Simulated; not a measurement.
Input of the run:

```
crystal:
  lattice:
    - [1.9881641701, 1.1478671188, 6.4980656056]
    - [-1.9881641701, 1.1478671188, 6.4980656056]
    - [0.0, -2.2957342376, 6.4980656056]
  atoms:
    - { symbol: Ga, position: [0.9974648975, 0.9974648975, 0.9974648975] }
    - { symbol: Ga, position: [0.5026352228, 0.5026352228, 0.5026352228] }
    - { symbol: P, position: [0.6250471332, 0.6250471332, 0.6250471332] }
    - { symbol: As, position: [0.1248527366, 0.1248527366, 0.1248527366] }
basis:
  ecutwfc: 420
kpoints:
  mp_grid: { grid: [6, 6, 6] }
  band_path:
    path:
      - [[0.0, 0.0, 0.0], [-0.5, -0.5, -0.5], [-0.5, -0.18746956, -0.81253044]]
      - [[-0.18746956, 0.18746956, -0.5], [0.0, 0.0, -0.5], [0.0, 0.0, 0.0], [0.0, 0.34373478, -0.34373478]]
      - [[-0.34373478, 0.0, -0.65626522], [-0.5, 0.0, -0.5], [0.0, 0.0, 0.0]]
    npoints: 4
hamiltonian:
  xc: pbe0
scf:
  occupations: { method: gaussian, width: 0.02 }
output:
  forces: true
  stress: true
  eigenvalues: true
  populations: true
  dos: { projected: true, de: 0.02 }
  bader: false
```

Run as:
```bash
dft run input.yaml --threads 2 --pin off --max-ram 5120MiB --backend cpu --events-out ev --progress --plain --runs-dir out
```

What will the density of states look like?

There is a gap; over the k points computed it is 2.19 eV. By projected weight, the top eV of the valence band is As 4p (55 %), P 3p (25 %) and Ga 4p (20 %); the bottom eV of the conduction band is Ga 4p (35 %), Ga 4s (30 %) and P 3s (15 %). The upper group of valence states starts about 7.3 eV under the valence-band top (which lies at −1.1 eV on this axis), with a gap beneath it; it holds about 12 electrons a cell. The tallest peak in the window is at −8.2 eV; by projected weight it is Ga 4s (45 %), P 3p (30 %) and As 4p (15 %).

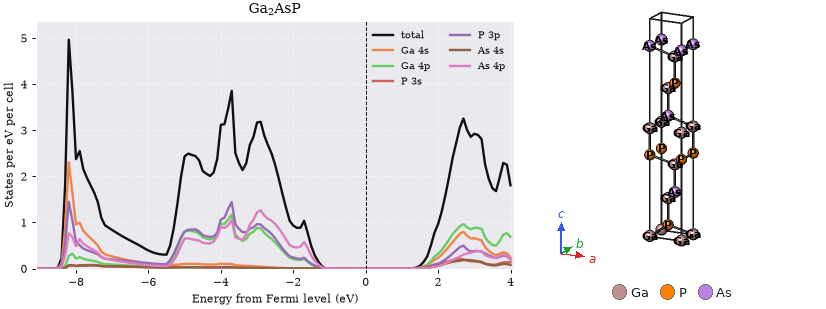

Density of states, beside the structure. Energies are counted from the Fermi level. The partial curves are projected on Löwdin-orthogonalised atomic shells.

The PBE0 single point behind this (4 atoms in its input) took 18 min on 2 threads of Arm Neoverse V1, with a peak memory of 4.2 GiB. The host was shared, and the program was a development build.
